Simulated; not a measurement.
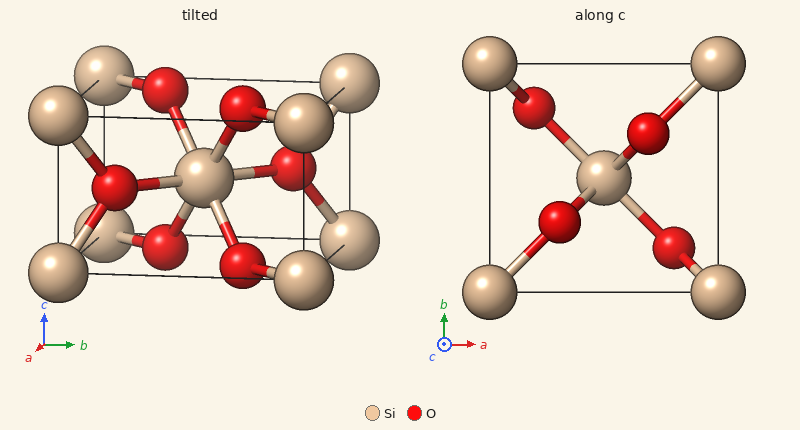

Structure drawing (ball-and-stick), viewed slightly off an axis and along the c axis. One conventional unit cell is outlined, and atoms on its boundary appear in each equivalent place.

SiO$_{2}$, rutile, space group P4_2/mnm (No. 136), a = 4.185 Å, b = 4.185 Å, c = 2.669 Å, α = 90.00°, β = 90.00°, γ = 90.00°. The initial geometry was a structure as deposited in the Crystallography Open Database. Earlier steps of the study may have refined or changed the cell and positions. The program was used for an electronic-structure calculation on it.

This one geometry was computed with an electronic-structure code (DFT, plane waves, PAW) at six levels of theory: dielectric-dependent PBE0 (fraction 1/eps_inf of PBE), PBE0, r2SCAN, LDA, r2SCANh and HSE06. It was relaxed beforehand with r2SCAN.

**Which level gives the highest pressure at this volume, and what does that say about its equilibrium volume?**

Highest: r2SCAN (0.0 GPa), which points to the largest equilibrium volume. Lowest, with the smallest volume: LDA (-5.1 GPa). Levels within 0.5 GPa of each other can't be told apart.

**How does the band gap change with the level of theory?**

LDA: a gap of 5.53 eV, direct; r2SCAN: a gap of 6.51 eV, direct; r2SCANh: a gap of 7.53 eV, direct; HSE06: a gap of 7.66 eV, direct; PBE0: a gap of 8.43 eV, direct; dielectric-dependent PBE0 (fraction 1/eps_inf of PBE): a gap of 8.91 eV, direct.

**Collect the results in a table.**

| level | cutoff (eV) | k-mesh of the run's cell | gap (eV) | pressure (GPa) |
| --- | --- | --- | --- | --- |
| dielectric-dependent PBE0 (fraction 1/eps_inf of PBE) | 420 | 4×4×6 | 8.91 | -3.8 |
| PBE0 | 420 | 4×4×6 | 8.43 | -1.9 |
| r2SCAN | 500 | 6×6×10 | 6.51 | 0.0 |
| LDA | 420 | 6×6×10 | 5.53 | -5.1 |
| r2SCANh | 500 | 4×4×6 | 7.53 | -3.0 |
| HSE06 | 420 | 4×4×6 | 7.66 | -1.9 |

Gaps are taken on the k-mesh or band path of each run.

Run times: 6 timed runs behind this (inputs of 6 atoms) needed 1.8 s to 3 min of wall time each (median 99 s), on 2 threads of AMD EPYC 7R13 (Zen 3), plus one NVIDIA H100 GPU for 4 of the runs. Among them: LDA single point, 1.8 s on 2 threads; r2SCAN single point, 3.7 s on 2 threads; r2SCANh single point, 84 s on one NVIDIA H100 GPU, with 2 threads; PBE0 single point, 1.9 min on one NVIDIA H100 GPU, with 2 threads; HSE06 single point, 2.2 min on one NVIDIA H100 GPU, with 2 threads. The times give a sense of scale, and aren't a controlled comparison. The hosts were shared with other jobs. The program was a development build.
